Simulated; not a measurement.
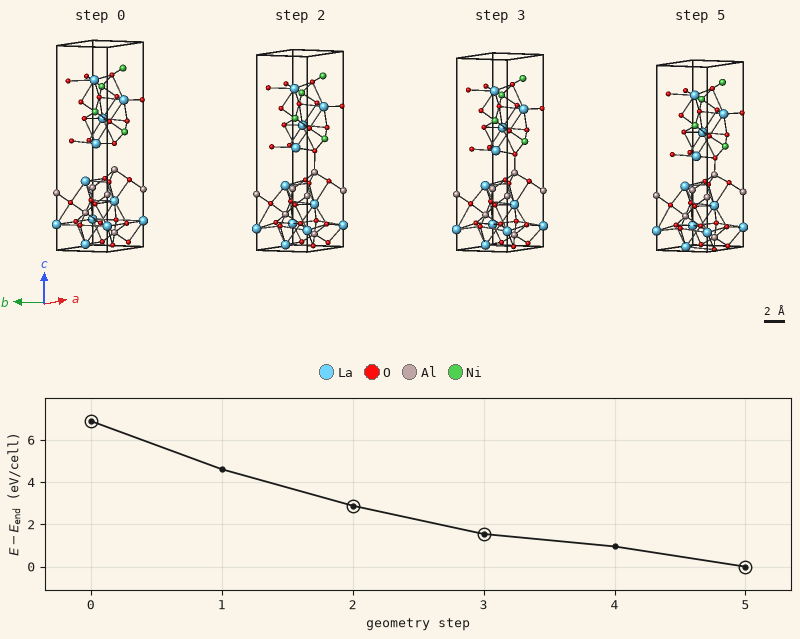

Frames of a relaxation of an interface cell of composition La2AlNiO6, marked on the history of the run. The picture is a ball-and-stick view of the cell of the calculation, seen from a free direction.

Case: film shifted by (0, 0) in the plane.

Computed with DFT PBEsol, scalar-relativistic, plane waves, PAW. Settings: plane-wave cutoff 420 eV; k-point mesh 9 × 9 × 2; occupations gaussian; smearing width 0.1 eV; no spin polarisation; cell relaxed at fixed a, b, gamma, alpha, beta; force threshold 0.02 eV/Å; at most 70 steps.

Question: Describe the path.

Answer: The run was cut off at its time limit before the relaxation converged, so the last structure is only a point on the way. The atom that moves furthest relative to the cell is an O atom (0.46 Å along [0 −1 −2]). Largest moves by element: O 0.46 Å, La 0.41 Å, Al 0.36 Å, Ni 0.35 Å. The drawn cell changes as follows: a = b unchanged at 5.353 Å, c 21.184 → 19.138 Å (−9.7 %); the volume changes by −9.7 %. Some distances before and after: Ni–O 3.184 → 2.167 Å, Al–O 2.700 → 1.749 Å, La–La 4.245 → 3.570 Å, La–Ni 3.455 → 2.828 Å. New near contacts form: Al–O (2.70 → 1.75 Å), Ni–O (3.18 → 2.17 Å). Among the angles between lasting bonds that change: La–O–La 180.0° → 165.0°, La–O–La 180.0° → 166.9°, La–O–La 180.0° → 167.8°. Over 5 geometry steps the energy falls by 6.895 eV per cell of the calculation. Largest force component: 2.8 eV/Å at the start, 1.3 eV/Å at the end. Pressure: −6.10 GPa at the start and −0.64 GPa at the end. Cost: 91 min on 8 threads of Arm Neoverse N1, on a shared host, peak memory 8.8 GiB. From step 0 to 2: a La atom moves most (0.33 Å), volume −4.5 %, energy −4.008 eV per cell of the calculation. From step 2 to 3: an O atom moves most (0.18 Å), volume −1.7 %, energy −1.339 eV per cell of the calculation. From step 3 to 5: an O atom moves most (0.31 Å), volume −3.7 %, energy −1.548 eV per cell of the calculation.

```csv
step,"E − E(0), meV/atom","largest force component, eV/Å","pressure, GPa","volume, Å³/atom"
0,0.00,2.7719,-6.10,13.144
1,-57.04,2.2618,-2.92,12.872
2,-100.20,1.8382,0.57,12.549
3,-133.68,1.2392,0.55,12.337
4,-148.43,4.6458,1.59,12.037
5,-172.39,1.2612,-0.64,11.875
```
